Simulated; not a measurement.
# Ta2CN (P4/mmm) in the unnamed code: band structure with HSE06

Aim: the band structure of Ta2CN with HSE06.

All numbers are computed with the unnamed code; they aren't measurements. Logs are shortened: lines on timing, memory, paths and dates and some standing lists are left out, and cuts for length are marked.

### Step 1. The crystal as given

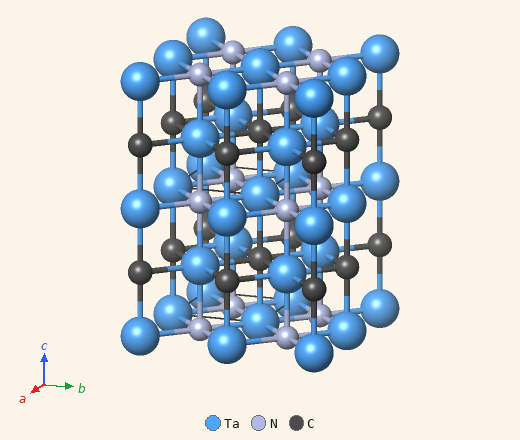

The structure, seen slightly off an axis (tantalum blue, nitrogen light blue, carbon dark grey).

The cell comes from a database or a generator and needn't be the stable form of this composition.

### Step 2. Band structure, HSE06

input

```
crystal:
  lattice:
    - [3.146767, 0.0, 0.0]
    - [0.0, 3.146767, 0.0]
    - [0.0, 0.0, 4.4577]
  atoms:
    - { symbol: Ta, position: [0.5, 0.5, 0.5] }
    - { symbol: Ta, position: [0.0, 0.0, 0.0] }
    - { symbol: "N", position: [0.5, 0.5, 0.0] }
    - { symbol: C, position: [0.0, 0.0, 0.5] }
hamiltonian:
  xc: hse06
  pseudopotentials: { kind: paw }
kpoints:
  mp_grid: { grid: [6, 6, 4] }
  band_path:
    path:
      - [[0.0, 0.0, 0.0], [0.0, 0.5, 0.0], [0.5, 0.5, 0.0], [0.0, 0.0, 0.0], [0.0, 0.0, 0.5], [0.0, 0.5, 0.5], [0.5, 0.5, 0.5], [0.0, 0.0, 0.5]]
      - [[0.0, 0.5, 0.0], [0.0, 0.5, 0.5]]
      - [[0.5, 0.5, 0.0], [0.5, 0.5, 0.5]]
    npoints: 4
scf:
  occupations: { method: fermi_dirac, width: 0.05 }
  n_extra_bands: 10
output:
  forces: true
  stress: true
  eigenvalues: true
  fatbands: false
```

Potentials or basis: unnamed-code PAW.

Standard output:

```text
Warning: output.stress: scf.convergence.dr2_threshold = 1e-7 eV (the SCF's general default) is looser than the 4e-10 eV advised for a printed stress (1e-10 eV for each atom of the cell: 4). What an SCF threshold leaves in a stress goes as its square root, and in the free energy as the threshold itself, and one threshold admits the most on a small cell: of the crystals measured, under no hybrid functional and no lock of the moments, on runs that ended without the residual-converged pass, on stresses that held no estimate of that error, the worst erred by over 100 MPa in a component at 1e-7 eV an atom and by under 5 at 1e-10. Set scf.convergence.dr2_threshold to 4e-10 eV or tighter. The threshold is an SCF's pass mark: one that does not reach it within its budget of iterations ends unconverged, or closes short of it on a stop that the run arms, and scf.convergence.dr2_threshold's page says what that costs each kind of run
Warning: output.stress: scf.exx.energy_threshold = 1e-6 eV is looser than the 4e-8 eV advised for a stress under a hybrid functional (1e-8 eV for each atom of the cell: 4). Every SCF of the exchange loop can meet its threshold on dr2 while the loop round them stops early: no threshold on dr2 bounds what that leaves in the stress. Set scf.exx.energy_threshold to 4e-8 eV or tighter. The threshold is the loop's pass mark: a loop that does not reach it within its budget of cycles ends unconverged, and scf.exx.energy_threshold's page has the law
scf.n_extra_bands = 10 over 18 filled bands (N_el = 35.0): the run solves 28 bands
GPUs: using 1 of 1 available (devices: 1).
Engine: dft, x86_64-unknown-linux-gnu
Pseudopotentials: kind: paw
Pseudopotential: Ta, paw, valence charge 13, recommended cutoff 420 eV (normal), Ta.paw
Pseudopotential: N, paw, valence charge 5, recommended cutoff 420 eV (normal), N.paw
Pseudopotential: C, paw, valence charge 4, recommended cutoff 420 eV (normal), C.paw
Functional definition: HSE06
  parameter a = 0.25
  parameter omega = 0.11/bohr
  exchange = pbe_x - a*pbe_x_sr(omega) + a*exact_x_sr(omega)
  correlation = pbe_c
device memory: the entry about to start is reckoned to put 0.7 GiB on a device that reports 65.2 GiB free (of which the cap on the GPU budget leaves the run 18.0 GiB)
GPU FFT provider: cuFFT
GPU libraries: cuBLAS 13.8.2, cuFFT 12.4.0, cuSOLVER 12.3.4
Crystal: 4 atoms, lattice volume = 44.141 Å³
Basis set: ecut = 420 eV, 855 PW (Γ), exchange–correlation on 48×48×60 points (8 copies of the dense FFT grid, shifted against one another)
Bands: 28, of which v1, the nominal top of the filled ones, is band 18 counted from 1 (17 counted from 0)
Symmetry: 16 space group operations
Space group: P4/mmm (ITA 123), of the structure as read, at distance tolerance 3.5e-5 Å
k-points: 30 of 144
Non-local potential: Ta, projectors of the file, l = 0: 3, l = 1: 2, l = 2: 2, l = 3: 1
Non-local potential: N, projectors of the file, l = 0: 2, l = 1: 2, l = 2: 1
Non-local potential: C, projectors of the file, l = 0: 2, l = 1: 2, l = 2: 1
PAW form: soft (Blöchl's): semilocal exchange-correlation on the pseudo side does not see the compensation charge
PAW frozen core: Ta, regenerated for the run's functional, and the local potential with it (the file was generated under x = pbe(κ = 0.804, μ = 0.2195149727645171), c = pbe(β = 0.06672455060314922))
PAW frozen core: N, regenerated for the run's functional, and the local potential with it (the file was generated under x = pbe(κ = 0.804, μ = 0.2195149727645171), c = pbe(β = 0.06672455060314922))
PAW frozen core: C, regenerated for the run's functional, and the local potential with it (the file was generated under x = pbe(κ = 0.804, μ = 0.2195149727645171), c = pbe(β = 0.06672455060314922))
PAW one-centre angular grid: Ta, 590 points (default); XC on 64 Gauss nodes
PAW one-centre angular grid: N, 110 points (default); XC on 64 Gauss nodes
PAW one-centre angular grid: C, 110 points (default); XC on 64 Gauss nodes
Initial density: superposition of atomic densities (neutral atoms: chi_scale 0, normalization atom), corrected by the library's trained network
Initial wavefunctions: pseudopotential atomic-orbital guess
GPU buffer pool allocated for 17280 grid points (all kernels)
GPU transforms: local potential and band sums: pruned to the plane-wave sphere, on 24×24×30
Functional: x = pbe(κ = 0.804, μ = 0.2195149727645171), c = pbe(β = 0.06672455060314922), warm-up for x = pbe(κ = 0.804, μ = 0.2195149727645171) + 0.25 (exact − pbe) at short range (hse, ω = 0.20786987370883472 Å⁻¹), c = pbe(β = 0.06672455060314922); HSE06 as pw.x's `hse` composes it (authors' and Libxc's form: `xc: wpbeh`)
SCF iter   1: F=—  HF=-20502.393300 eV  |F-HF|=—  |Δ(HF+E_count)|=         —  Δρ=6.88e-3  dr2=2.98e-2  ethr=1.77e-3  ⟨swp⟩=5.8  Hψ=3264  notcnv=0
preconditioner: auto → Kerker (q_TF=auto, 2.625 Å⁻¹)  [metal: Δε(μ)=0.080 eV  Ē_g=11.596 eV  σ=0.050 eV  W_gap=0.36  n_scr=14 (ndim 8)  ℏωp=24.4 eV  f_vac=0.000  D(μ)=1.00/eV (n_scr^D=6)]
SCF iter   2: F=—  HF=-20502.387907 eV  |F-HF|=—  |Δ(HF+E_count)|=   5.39e-3  Δρ=4.07e-3  dr2=1.12e-2  ethr=8.53e-5  ⟨swp⟩=2.2  Hψ=1503  notcnv=0
iter 3 solved again at ethr=2.90e-7 eV; its pass at ethr=3.21e-5 eV (dr2=1.01e-4 eV) is discarded
[... 21 lines left out ...]
SCF iter   2: F=—  HF=-20503.550014 eV  |F-HF|=—  |Δ(HF+E_count)|=   1.21e-2  Δρ=5.26e-3  dr2=1.42e-2  ethr=9.77e-5  ⟨swp⟩=2.3  Hψ=1558  notcnv=0
SCF iter   3: F=—  HF=-20503.544779 eV  |F-HF|=—  |Δ(HF+E_count)|=   5.24e-3  Δρ=6.23e-4  dr2=8.17e-4  ethr=3.06e-5  ⟨swp⟩=3.0  Hψ=2323  notcnv=0
SCF iter   4: F=—  HF=-20503.552212 eV  |F-HF|=—  |Δ(HF+E_count)|=   7.43e-3  Δρ=8.89e-4  dr2=3.23e-4  ethr=4.05e-7  ⟨swp⟩=4.1  Hψ=2276  notcnv=0
SCF iter   5: F=—  HF=-20503.552081 eV  |F-HF|=—  |Δ(HF+E_count)|=   1.30e-4  Δρ=1.91e-4  dr2=1.31e-5  ethr=4.05e-7  ⟨swp⟩=3.1  Hψ=1732  notcnv=0
SCF iter   6: F=-20503.552144 eV  HF=-20503.552147 eV  |F-HF|=2.75e-6  |Δ(HF+E_count)|=   6.55e-5  Δρ=9.99e-5  dr2=3.76e-6  ethr=2.03e-8  ⟨swp⟩=4.1  Hψ=2266  notcnv=0  defer=1
SCF 2 stopped early in 6 iterations: F = -20503.552144 eV  dr2 = 3.76e-6
hybrid outer 1: dexx = +8.062e-3 eV, tail = 2.24e-5 eV
GPU FFT provider: cuFFT
GPU libraries: cuBLAS 13.8.2, cuFFT 12.4.0, cuSOLVER 12.3.4
GPU buffer pool allocated for 17280 grid points (all kernels)
GPU transforms: local potential and band sums: pruned to the plane-wave sphere, on 24×24×30
Exchange kernel: α = 0.2500, screened, ω = 0.2079 Å⁻¹, Wigner–Seitz truncation, v(0) = 1043.3380 eV·Å³, q-mesh 6×6×4, nearest image of the exchange supercell L = 17.83 Å, pair-density grid 15×15×24, without the augmentation charges, whose exchange is taken in its separable form by FFT convolution over the k-point mesh (sized by the pseudopotential files, 24×24×30 at the most), smooth part of the exact exchange by density-matrix convolution in up to 2.82 GiB of GPU memory as planned if the GPU has room (build and FFT work areas not counted)
Frozen-core exchange: fock
SCF iter   1: F=—  HF=-20503.552134 eV  |F-HF|=—  |Δ(HF+E_count)|=         —  Δρ=8.93e-5  dr2=1.73e-6  ethr=3.20e-7  ⟨swp⟩=4.1  Hψ=2166  notcnv=0
preconditioner: auto → Kerker (q_TF=auto, 2.625 Å⁻¹)  [metal: Δε(μ)=0.068 eV  Ē_g=13.226 eV  σ=0.050 eV  W_gap=0.32  n_scr=14 (ndim 8)  ℏωp=24.4 eV  f_vac=0.000  D(μ)=1.03/eV (n_scr^D=6)]
SCF iter   2: F=—  HF=-20503.552133 eV  |F-HF|=—  |Δ(HF+E_count)|=   6.15e-7  Δρ=2.13e-5  dr2=1.57e-7  ethr=3.96e-9  ⟨swp⟩=3.0  Hψ=1821  notcnv=0
SCF iter   3: F=—  HF=-20503.552133 eV  |F-HF|=—  |Δ(HF+E_count)|=   2.96e-7  Δρ=9.38e-6  dr2=4.45e-8  ethr=2.99e-10  ⟨swp⟩=3.7  Hψ=1881  notcnv=0  defer=3
SCF iter   4: F=-20503.552133 eV  HF=-20503.552133 eV  |F-HF|=1.32e-9  |Δ(HF+E_count)|=   1.07e-8  Δρ=1.99e-6  dr2=2.76e-9  ethr=1.12e-10  ⟨swp⟩=3.1  Hψ=1648  notcnv=0
SCF 3 converged in 4 iterations: F = -20503.552133 eV  dr2 = 2.76e-9
  Residual-converged pass: ⟨swp⟩=3.0  Hψ=1567  notcnv=0  max |occ|·‖R‖ = 2.2e-6 eV (tolerance 2.4e-6 eV)  dr2=2.80e-9  dr2_onsite=2.25e-10  max |Δocc| = 2.0e-11
hybrid outer 2: dexx = +4.926e-7 eV, tail = 1.51e-8 eV, Δε = 1.96e-3 eV (about 5.44e-5 eV left of the loop's levels)
device memory: the entry about to start is reckoned to put 0.5 GiB on a device that reports 29.9 GiB free (of which the cap on the GPU budget leaves the run 18.0 GiB)
NSCF: frozen V_eff on 39 k-points, pencils in batches of 32, up to order 124
hybrid SCF converged: 2 outer / 10 inner (+8 warm-up), last move |dexx| = 4.93e-7 eV, tail = 1.51e-8 eV
Stability not checked: this state was not tested for a lower state beside it, because the functional holds exact exchange (a hybrid, or Hartree-Fock), whose exchange loop this test does not read (fock_operator; see scf.lower_state_search)
Free energy (F): -20503.552134 eV
Frozen-core exchange: fock
Harris-Foulkes:  -20503.552134 eV  (|F-HF|=1.32e-9)
Internal energy: -20503.544195 eV  (E = F + TS)
E sigma→0 (E₀):  -20503.548164 eV
Entropy (-TS):   -0.007939 eV (-1.985 meV/atom)
Fermi energy:    20.691060 eV
--- Per-component energies (eV) ---
  E_band       = -186.674721
  E_kinetic    = 951.464399
  E_local      = -1150.757890  (includes V_loc(G=0)·N_el)
  E_nonlocal   = 102.957245
  E_hartree    = 386.240338
  E_xc         = -437.773778
  E_vxc        = -435.427742  (∫ρ·V_xc dr)
  E_exx        = -94.559223  (= α·E_x^exact, valence–valence)
  E_paw        = -17034.212936  (= ΣΔE_a)
  E_vpaw       = -238.273578  (= ΣTr[D̂ρ^β])
  E_aug_tail   = 0.000363  (compensation charges beyond the density's cutoff)
  E_ewald      = -3220.157377
  E_core_change = -6.745336  (= ΣΔE_core)
  E_smearing   = -0.007939  (= −TS)
  E_closure    = -0.000000  (closes the sum)
  Σ components = -20503.552134   (vs F -20503.552134, Δ=0.00e0)
--- Forces (eV/Å), atoms counted from 1 ---
  atom   1  Ta     0.00000000    -0.00000000     0.00000000
  atom   2  Ta     0.00000000     0.00000000     0.00000000
  atom   3  N      0.00000000     0.00000000     0.00000000
  atom   4  C     -0.00000000     0.00000000     0.00000000
  max |Σ_I F_I| component: 1.87e-29 eV/Å
--- Stress (GPa, compression-positive) ---
       -7.461976       0.000000       0.000000
        0.000000      -7.461976       0.000000
        0.000000       0.000000     -11.657538
  P = ⅓ Tr σ = -8.8605 GPa (-88.605 kbar)
--- Band table (eV; the first three rows and the last of 30) ---
  k-point 0: bands = ["-52.6360", "-52.4477", "-18.1594", "-17.7384", "-17.7384", "-17.4029", "-17.3500", "-17.3500", "0.3033", "4.7589", "13.5730", "14.9685", "15.5929", "15.5929", "18.0452", "18.6047", "18.6463", "18.6463", "18.9188", "18.9188", "21.1916", "21.1997", "23.3390", "23.8804", "24.9056", "24.9056", "27.9224", "28.8117"]
  k-point 1: bands = ["-52.6321", "-52.4518", "-18.0599", "-17.7090", "-17.7090", "-17.5263", "-17.3818", "-17.3818", "0.6646", "5.0617", "12.5752", "15.1506", "15.2971", "15.2971", "15.3581", "17.6569", "17.6569", "17.8610", "20.8313", "20.8313", "21.4683", "22.9699", "23.0576", "24.7913", "24.7913", "25.5315", "28.2189", "30.4022"]
  k-point 2: bands = ["-52.6281", "-52.4561", "-17.8068", "-17.8034", "-17.6725", "-17.6725", "-17.4208", "-17.4208", "1.0755", "5.3801", "11.9229", "13.1387", "15.0531", "15.0531", "16.3177", "16.5863", "17.2935", "17.2935", "22.1581", "22.1834", "22.8199", "22.8199", "23.5101", "23.8610", "23.8610", "26.5665", "29.4322", "31.9532"]
  k-point 29: bands = ["-52.5889", "-52.4177", "-18.0525", "-18.0525", "-17.8055", "-17.8055", "-17.7117", "-17.7112", "1.7450", "6.7639", "12.4074", "13.0212", "13.0212", "14.1091", "14.3558", "14.3558", "20.7375", "20.7375", "22.0703", "22.0703", "24.7578", "25.1033", "25.2771", "25.7999", "25.8939", "27.4845", "31.3828", "33.3061"]
```

Wall time 84 s (1 × NVIDIA H100 80GB HBM3 with 2 threads of AMD EPYC 7R13 (Zen 3), shared host); peak memory 2.4 GiB.

Results:

```yaml
Free_energy: -20503.5521 eV
Pressure: -8.9 GPa
Band_gap_on_the_k_mesh: none (metal or under the smearing width)
```

Levels at the corners of the path, in eV from the Fermi level:
```tsv
point	band 16	band 17	band 18	band 19	band 20	band 21
Γ	-2.09	-2.04	-2.04	-1.77	-1.77	0.50
X	-6.16	0.73	0.88	0.88	2.21	2.84
M	-3.76	-3.76	-2.73	2.62	2.69	4.05
Γ	-2.09	-2.04	-2.04	-1.77	-1.77	0.50
Z	-4.10	-3.40	-3.40	1.47	1.49	2.13
R	-6.78	2.31	2.48	2.51	2.65	3.15
A	-6.34	0.05	0.05	1.38	1.38	4.07
Z	-4.10	-3.40	-3.40	1.47	1.49	2.13
X	-6.16	0.73	0.88	0.88	2.21	2.84
R	-6.78	2.31	2.48	2.51	2.65	3.15
M	-3.76	-3.76	-2.73	2.62	2.69	4.05
A	-6.34	0.05	0.05	1.38	1.38	4.07
```

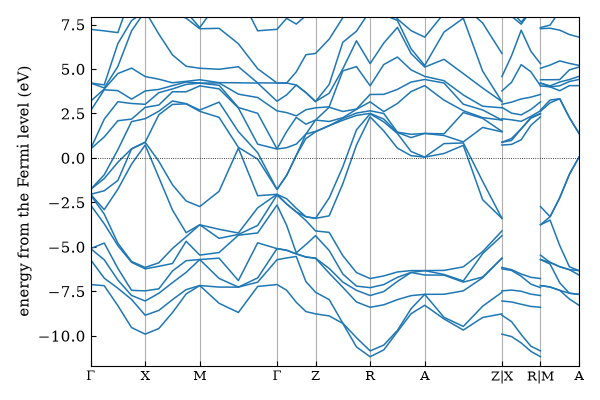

Bands along the path. Deeper bands lie below the picture.

Caveat: the pressure holds a Pulay correction of +0.3 GPa for the finite cutoff; spin-orbit coupling is left out, which moves the levels of the heavy elements; the PAW data sets come from PBE, with cores solved anew for the run's functional, which leaves a small shift of forces and pressure; the thresholds are loose for stress.
